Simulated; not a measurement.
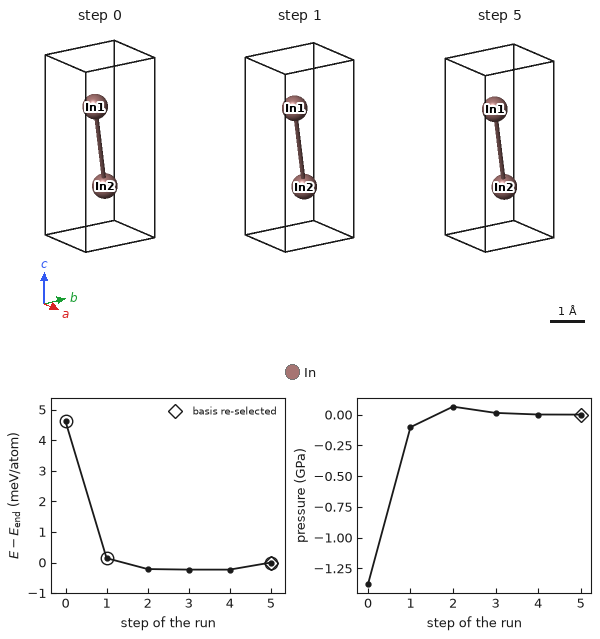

Frames of a relaxation of crystalline In (set up in P6_3/mmc), marked on the history of the run. A ball-and-stick model of the cell of the calculation, seen slightly off an axis.

The run lets cell and atoms move.

All numbers below come from Kohn-Sham DFT of a periodic cell, PBEsol, built-in PAW.

Input
```yaml
crystal:
  lattice:
    - [3.335484782, 0.0, 0.0]
    - [-1.667742391, 2.8886145552, 0.0]
    - [0.0, 0.0, 5.50914292]
  atoms:
    - { symbol: In, position: [0.6666666667, 0.3333333333, 0.75] }
    - { symbol: In, position: [0.3333333333, 0.6666666667, 0.25] }
hamiltonian:
  xc: pbesol
  pseudopotentials: { kind: paw }
kpoints:
  mp_grid: { grid: [9, 9, 5] }
scf:
  occupations: { method: fermi_dirac, width: 0.05 }
output:
  forces: true
  stress: true
  eigenvalues: true
  write_density: true
  write_potential: true
  elf: true
  volumetric_format: npy
relax:
  f_tol: 0.01
  max_steps: 40
  cell: { stress_tol: 0.05 }
```

Run as
```bash
dft run input.yaml --threads 2 --pin off --max-ram 5632MiB --backend cpu --events-out ev --progress --plain --runs-dir out
```

What happens along the run?

No atom moves by more than 0.005 Å relative to the cell. The drawn cell changes as follows: a = b 3.335 → 3.309 Å (−0.8 %), c 5.509 → 5.398 Å (−2.0 %); the volume changes by −3.6 %. Among the contacts that change: In1–In2 3.361 → 3.307 Å, In1–In1 3.335 → 3.309 Å. The space group stays P6_3/mmc (No. 194). After 4 accepted moves (5 points after the start) the energy has fallen by 4.6 meV per atom. All forces vanish by symmetry, so only the cell relaxes. The pressure goes from −1.38 to 0.00 GPa. The SCF was repeated once at an unchanged geometry on a basis and grid sized afresh for the cell, which shifted the energy by 0.2 meV per atom at most. The run took 9.7 s on 2 threads of Intel(R) Xeon(R) Platinum 8259CL CPU @ 2.50GHz (Skylake/Cascade Lake), with other jobs on the host, peak memory 0.41 GiB. Energy changes below include the shifts from bases selected anew. From step 0 to 1: volume −3.2 %, energy −4.5 meV per atom. From step 1 to 5: volume −0.3 %, energy −0.1 meV per atom.

| step | E − E(0), meV/atom | pressure, GPa | volume, Å³/atom | note |
| --- | --- | --- | --- | --- |
| 0 | 0.00 | -1.38 | 26.540 |  |
| 1 | -4.47 | -0.10 | 25.681 |  |
| 2 | -4.83 | 0.07 | 25.563 |  |
| 3 | -4.84 | 0.02 | 25.587 |  |
| 4 | -4.84 | 0.00 | 25.596 |  |
| 5 | -4.61 | 0.00 | 25.596 | same geometry, new basis |
